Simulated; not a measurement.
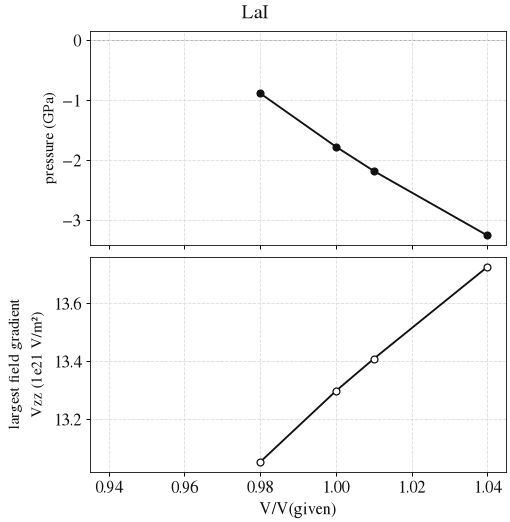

Plotted: pressure and largest field gradient Vzz against V/V(given) for LaI, space group P6_3/mmc (No. 194).

Cell as given: a = 3.929 Å, b = 3.929 Å, c = 9.712 Å, α = 90.00°, β = 90.00°, γ = 120.00°; 4 atoms.

Calculation: periodic Kohn-Sham DFT of a crystal at fixed atoms, scaled to the stated factor times the given cell; pressure positive in compression. Level: PBEsol.

method all-electron PAW; relativity scalar; k mesh 8×8×3; occupations Fermi–Dirac; smearing width 0.02 eV; nucleus Gaussian.

V(given) is 32.46 Å³/atom.

The point at V/V(given) 0.94 is left out of the plot. What does the calculation give there?

```json
{"V/V(given)": "0.94", "pressure (GPa)": "1.270", "largest field gradient Vzz (1e21 V/m²)": "12.425"}
```

Caveats: field gradient without spin-orbit coupling on heavy atoms; no gap: field gradients move with the k mesh; no spin-orbit coupling on heavy atoms; the atomic fractions, and in a volume scan the shape, are frozen while scaling, which makes layered, chain and framework solids too stiff.

Time and hardware: 5 timed runs behind this (inputs of 4 atoms) took 10 to 36 s of wall time each (median 10 s), on one thread of Intel Xeon 6975P-C (Granite Rapids). Launch command: `dft run input.yaml --threads 1 --pin off --max-ram 4096MiB --backend cpu --events-out ev --progress --plain --runs-dir out`. The hosts were shared, and the program was a development build.
